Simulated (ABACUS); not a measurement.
# BaTiO₃: 7 runs along one coordinate

System: BaTiO₃ (Amm2, 5 atoms in the cell).
Method: Kohn-Sham DFT of a periodic cell, PBEsol, PseudoDojo NC SR 0.4.1 PBEsol standard, no spin polarisation (ABACUS 3.10.1).

The 7 runs differ only in the geometry, by an even scaling of the cell at fixed fractional positions. The structure derives from an entry of the Crystallography Open Database.

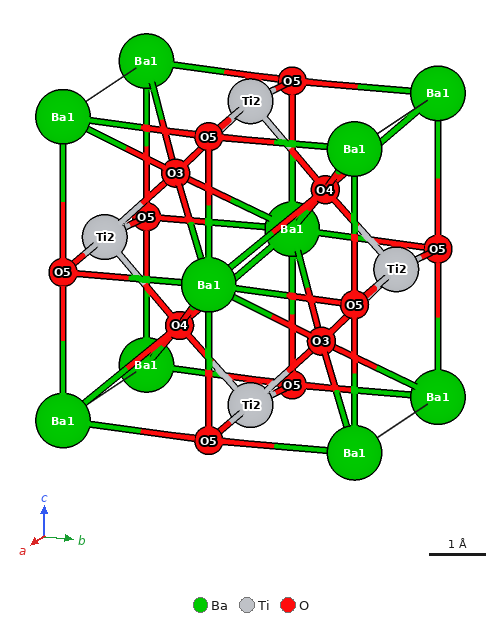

Figure 1. The structure of run 4 (ball-and-stick view of the cell 2 times as large as that of the calculation, set on its symmetry axes, seen slightly off an axis; atoms are numbered from 1 in the order of the input). An atom can appear more than once, as a periodic image.

## The input of run 4
```
INPUT_PARAMETERS
suffix              BaTiO3
calculation         scf
basis_type          pw
pseudo_dir          ./
symmetry            1
dft_functional      pbesol
ecutwfc             84
pseudo_rcut         7
nspin               1
nbands              24
ks_solver           dav
smearing_method     fd
smearing_sigma      0.00367493
scf_thr             1e-08
scf_nmax            100
mixing_type         broyden
mixing_beta         0.7
cal_force           1
cal_stress          1
kpar                4
```

## File STRU of run 4
```
ATOMIC_SPECIES
Ba 137.3270 Ba.upf
Ti 47.8670 Ti.upf
O 15.9990 O.upf

LATTICE_CONSTANT
1.8897261246

LATTICE_VECTORS
3.9855000000 0.0000000000 0.0000000000
0.0000000000 2.8369000000 2.8451500000
0.0000000000 -2.8369000000 2.8451500000

ATOMIC_POSITIONS
Direct

Ba
0.0
1
0.0000000000 0.0000000000 0.0000000000 1 1 1

Ti
0.0
1
0.5000000000 0.5124000000 0.5124000000 1 1 1

O
0.0
3
0.5000000000 0.9918400000 0.5052400000 1 1 1
0.5000000000 0.5052400000 0.9918400000 1 1 1
0.0000000000 0.4874000000 0.4874000000 1 1 1
```

## File KPT of run 4
```
K_POINTS
0
Gamma
7 7 7 0 0 0
```

Command:
```bash
OMP_NUM_THREADS=1 mpirun -np 4 abacus > log
```

Lattice vectors (Å) and fractional positions of run 4:
```
   3.985500    0.000000    0.000000
   0.000000    2.836900    2.845150
   0.000000   -2.836900    2.845150
Ba  0.000000  0.000000  0.000000
Ti  0.500000  0.512400  0.512400
O   0.500000  0.991840  0.505240
O   0.500000  0.505240  0.991840
O   0.000000  0.487400  0.487400
```

Run 2 differs from it as follows:
```diff
-3.9855000000 0.0000000000 0.0000000000
-0.0000000000 2.8369000000 2.8451500000
-0.0000000000 -2.8369000000 2.8451500000
+3.9316352889 0.0000000000 0.0000000000
+0.0000000000 2.7985588135 2.8066973133
+0.0000000000 -2.7985588135 2.8066973133
```

## Results, with one run withheld

```csv
run,volume per atom (Å³),"free energy per atom, from the lowest run given (meV)",pressure (GPa),gap on the mesh (eV)
1,12.095,11.97,7.90,2.06
2,12.353,?,?,?
3,12.610,0.00,−0.22,1.97
4,12.867,3.09,−3.64,1.93
5,13.125,11.38,−6.69,1.89
6,13.382,24.31,−9.43,1.85
7,13.639,41.40,−11.87,1.80
```

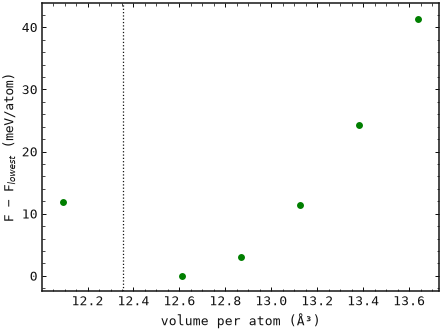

Figure 2. Free energy per atom of the runs given; the dotted line marks run 2.

What should run 2 give?

A cubic polynomial in V^(−2/3) (the Birch–Murnaghan form), fitted to the 6 runs given, misses them by at most 0.01 meV per atom. With x = V^(−2/3) − 0.18147 Å⁻², it reads F = 4.8066 − 2966.8 x + 4.5599e+05 x² + 5.2838e+05 x³ (meV per atom). At run 2 it gives 2.73 meV per atom, and the run itself gives 2.73. The slope of the fit gives a pressure −dF/dV of 3.64 GPa there, and the run prints 3.61 GPa. The fit has its minimum at 12.597 Å³ per atom, where V d²F/dV² gives 178 GPa. Cell shape and fractional positions are held, so this is the stiffness under even scaling; the relaxed bulk modulus wasn't computed. The gap on the mesh goes, without turning, from 2.06 eV in run 1 to 1.80 eV in run 7; run 2 has 2.02 eV. These are gaps of this functional on this mesh, which can miss the band edges; they aren't the measured gap.

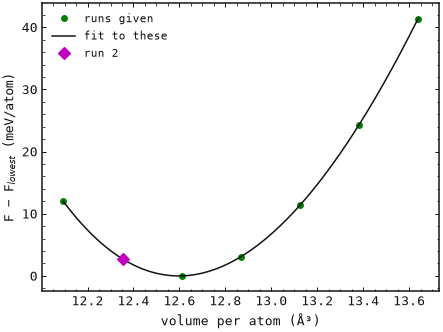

Figure 3. The fit and the withheld run.

## Some lines of the output (run 2)
```
[...]
 E_Fermi        0.8683846628         11.8149794703
 E_Fermi        0.8678115154         11.8071813993
 E_Fermi        0.8661476182         11.7845429163
 E_Fermi        0.8661978533         11.7852264001
 E_Fermi        0.8663163919         11.7868392010
 E_Fermi        0.8664274011         11.7883495586
 E_Fermi        0.8664407521         11.7885312073
 E_Fermi        0.8664404041         11.7885264735
 E_KS(sigma->0) -274.3868340446      -3733.2243991864
 E_Fermi        0.8664391593         11.7885095362
 final etot is -3733.2243992 eV
 EFERMI = 11.788509536 eV
 TOTAL-PRESSURE: 36.139978 KBAR
 !FINAL_ETOT_IS -3733.2243991864766031 eV
```

Timing: 7 timed runs behind this (PBEsol equation of state; inputs of 5 atoms) took 33 to 40 s of wall time each (median 37 s), on 4 MPI ranks of Intel Xeon 6975P-C (Granite Rapids). The hosts were shared with other jobs.
